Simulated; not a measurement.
System: La2W3O12.

La2W3O12, 68 atoms, a = 7.81 Å, b = 11.54 Å, c = 11.55 Å, α = 90.00°, β = 109.33°, γ = 90.00°.

Space group C2/c; a structure from a database of computed crystals, not necessarily the ambient phase.

All numbers below come from DFT LDA, scalar-relativistic, plane waves, PAW.

Q: What will maps of the valence pseudo-density and electron localisation function show?

A: W–O (1.83 Å): ρ at the midpoint is about 1.4 e/Å³; the ELF peaks at about 0.80 in the valence shell of O, 0.5 Å from its nucleus, and drops to about 0.30 between the two atoms.

Q: Does the calculation make it a metal, or give it a gap?

A: It is gapped, with a Kohn–Sham gap of 3.8 eV on the k-point mesh, an upper bound to the gap of this method.

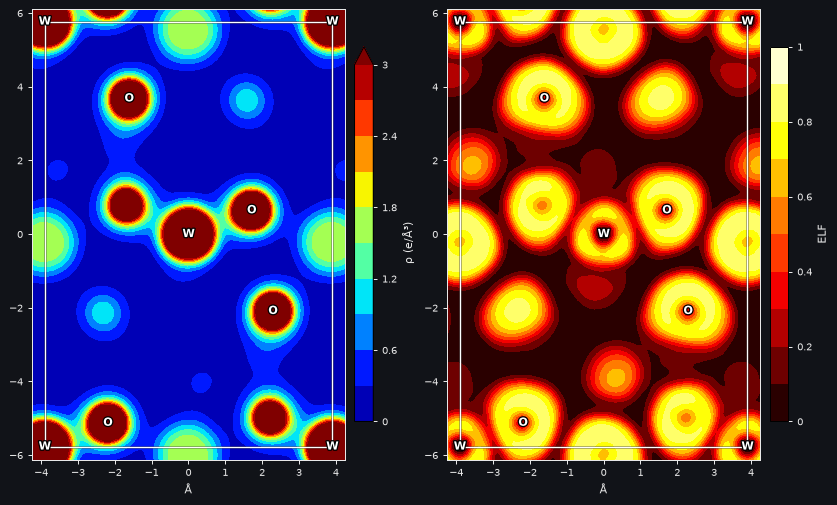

Computed valence pseudo-density and electron localisation function on the (001) plane of the conventional cell, in this order. Atoms just off the plane (La, 0.5 Å away and O, 0.3 Å away) can leave unmarked features too.

Timing: the LDA single point behind this (34 atoms in its input) took 2.2 min on 8 threads of Intel Xeon at 2.5 GHz (Skylake/Cascade Lake), with a peak memory of 6.4 GiB. The host was shared, and the program was a development build.
